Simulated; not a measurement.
## Electronic structure of Fe₁₅Co in real space

Input

```
crystal:
  lattice:
    - [5.6674417001, 0.0, 0.0]
    - [0.0, 5.6674417001, 0.0]
    - [0.0, 0.0, 5.6674417001]
  atoms:
    - { symbol: Fe, position: [0.5, 0.5, 0.5], spin: 3.14 }
    - { symbol: Fe, position: [0.5, 0.0, 0.5], spin: 3.12 }
    - { symbol: Fe, position: [0.5, 0.5, 0.0], spin: 3.12 }
    - { symbol: Fe, position: [0.0, 0.5, 0.5], spin: 3.12 }
    - { symbol: Fe, position: [0.5, 0.0, 0.0], spin: 3.04 }
    - { symbol: Fe, position: [0.0, 0.0, 0.5], spin: 3.04 }
    - { symbol: Fe, position: [0.0, 0.5, 0.0], spin: 3.04 }
    - { symbol: Fe, position: [0.2477659936, 0.2477659936, 0.2477659936], spin: 3.12 }
    - { symbol: Fe, position: [0.2477659936, 0.7522340064, 0.2477659936], spin: 3.12 }
    - { symbol: Fe, position: [0.2477659936, 0.2477659936, 0.7522340064], spin: 3.12 }
    - { symbol: Fe, position: [0.7522340064, 0.2477659936, 0.2477659936], spin: 3.12 }
    - { symbol: Fe, position: [0.7522340064, 0.7522340064, 0.2477659936], spin: 3.12 }
    - { symbol: Fe, position: [0.2477659936, 0.7522340064, 0.7522340064], spin: 3.12 }
    - { symbol: Fe, position: [0.7522340064, 0.2477659936, 0.7522340064], spin: 3.12 }
    - { symbol: Fe, position: [0.7522340064, 0.7522340064, 0.7522340064], spin: 3.12 }
    - { symbol: Co, position: [0.0, 0.0, 0.0], spin: 2.13 }
basis:
  ecutwfc: 500
kpoints:
  mp_grid: { grid: [6, 6, 6] }
hamiltonian:
  xc: r2scan
scf:
  occupations: { method: gaussian, width: 0.1 }
output:
  forces: true
  stress: true
  eigenvalues: true
  populations: true
  write_density: true
  write_potential: true
  elf: true
  volumetric_format: npy
magnetization:
  spin_polarized: true
relax:
  adjacent_minimum: "off"
  f_tol: 0.01
  max_steps: 30
```

Launched as:

```sh
dft run input.yaml --threads 4 --pin off --max-ram 10240MiB --backend cpu --events-out ev --progress --plain --runs-dir out
```

Below, planes, directions and counts refer to the conventional cell (a = 5.67 Å, b = 5.67 Å, c = 5.67 Å, α = 90.00°, β = 90.00°, γ = 90.00°).

Space group Pm-3m; a structure from a database of computed crystals, not necessarily the ambient phase; changed on purpose from its base cell (volume × 0.97, shape and atoms relaxed); computed pressure about 5 GPa in this cell; spin-polarised.

Method: DFT r2SCAN, scalar-relativistic, plane waves, PAW.

The density is the valence pseudo-density of a PAW calculation; it isn't the true density close to the nuclei.

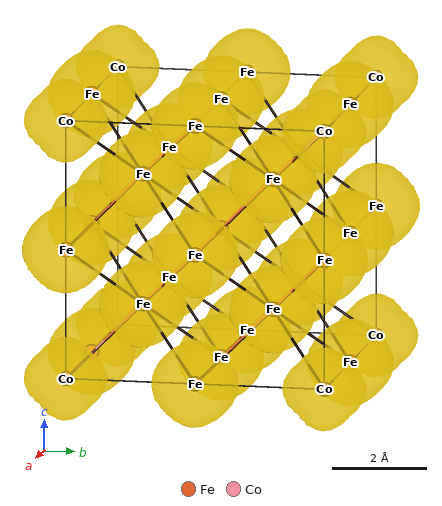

Figure 1. Isosurface of the magnetisation density (up minus down) at +0.1 e/Å³ (yellow), seen slightly off an axis. Sticks mark near contacts.

> Where is the spin, and how is it ordered?

The largest spin moments sit on Fe: +2.8 μB (×15); Co: +1.9 μB in one cell of 16 atoms: parallel moments (a ferromagnetic arrangement) in this solution. The cell of the calculation (16 atoms) carries 40.8 μB of net spin moment.

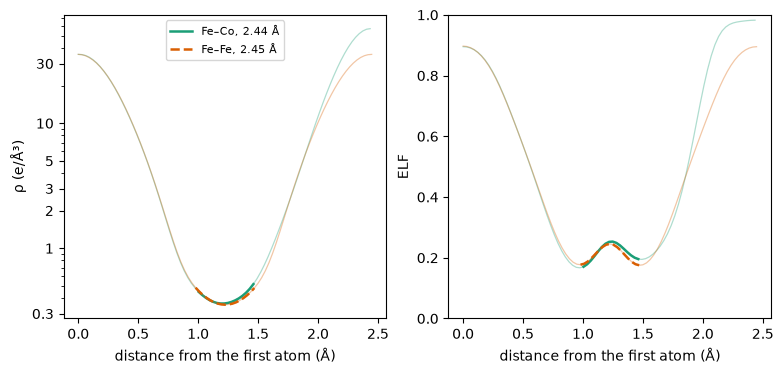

Figure 2. Valence charge density (pseudo) and electron localisation function along straight lines between neighbouring atoms. Thin, pale parts lie inside the atomic spheres.

> Compare the contacts.

Fe–Co (2.44 Å): the density is about 0.36 e/Å³ at the midpoint; the ELF is about 0.25 at the midpoint: no localised pair shows between them.
Fe–Fe (2.45 Å): ρ is about 0.35 e/Å³ halfway; the ELF is about 0.25 at the midpoint; no localised pair shows between them.

> Does the calculation make it a metal, or give it a gap?

It is metallic or semimetallic at this level of theory: no gap opens.

The r2SCAN relaxation behind this (16 atoms in its input) took 2.2 min of wall time on 4 threads of Intel Xeon 6975P-C (Granite Rapids), with a peak memory of 2.9 GiB. The host was shared, and the program was a development build.
